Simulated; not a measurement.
Consider Ga$_{2}$O$_{3}$.

The calculation's input:

```
crystal:
  lattice:
    - [6.107, -1.51855, 0.0]
    - [6.107, 1.51855, 0.0]
    - [-1.3859888959, 0.0, 5.630008738]
  atoms:
    - { symbol: Ga, position: [0.34134, 0.34134, 0.68598] }
    - { symbol: Ga, position: [0.65866, 0.65866, 0.31402] }
    - { symbol: Ga, position: [0.9095, 0.9095, 0.2054] }
    - { symbol: Ga, position: [0.0905, 0.0905, 0.7946] }
    - { symbol: O, position: [0.5041, 0.5041, 0.7434] }
    - { symbol: O, position: [0.4959, 0.4959, 0.2566] }
    - { symbol: O, position: [0.8267, 0.8267, 0.4368] }
    - { symbol: O, position: [0.1733, 0.1733, 0.5632] }
    - { symbol: O, position: [0.8355, 0.8355, 0.8902] }
    - { symbol: O, position: [0.1645, 0.1645, 0.1098] }
hamiltonian:
  xc: pbe
  pseudopotentials: { kind: paw }
kpoints:
  mp_grid: { grid: [16, 16, 8] }
scf:
  occupations: { method: fermi_dirac, width: 0.05 }
output:
  forces: true
  stress: true
  eigenvalues: true
  write_density: true
  write_potential: true
  elf: true
  volumetric_format: npy
```

Launched as:

```sh
dft run input.yaml --threads 4 --pin off --max-ram 11264MiB --backend cpu --events-out ev --progress --plain --runs-dir out
```

Below, planes, directions and counts refer to the conventional cell (a = 12.21 Å, b = 3.04 Å, c = 5.80 Å, α = 90.00°, β = 103.83°, γ = 90.00°).

Space group C2/m; computed pressure about 10 GPa in this cell.

Level of theory: Kohn-Sham DFT of a periodic cell, PBE, built-in PAW.

Q: What will maps of the valence pseudo-density and electron localisation function show?

A: Ga–O (1.94 Å): ρ at the midpoint is about 0.68 e/Å³; the ELF peaks at about 0.85 in the valence shell of O, 0.6 Å from its nucleus, and is about 0.35 at the midpoint.
Ga–O (2.07 Å): the density is about 0.5 e/Å³ at the midpoint; the ELF peaks at about 0.85 in the valence shell of O, 0.6 Å from its nucleus, and is about 0.30 at the midpoint; no shared electron pair shows on this line.

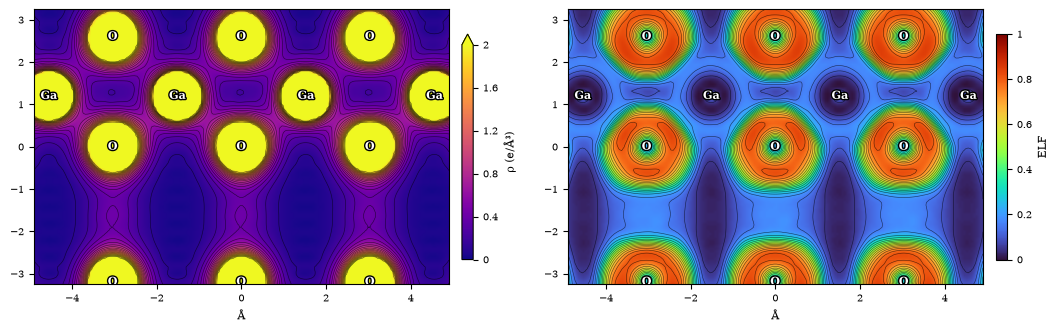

Computed valence pseudo-density and electron localisation function on the (100) plane of the conventional cell, in this order. Atoms just off the plane (Ga, 0.9 Å away) can leave unmarked features too.

Core electrons are frozen (PAW), and the valence fields are smoothed inside the atomic spheres.

Run time: a run of the PBE single point behind this (10 atoms in its input) took 44 s of wall time on 4 threads of Arm Neoverse V2, with a peak memory of 2 GiB. The host was shared with other jobs. The program was a development build.
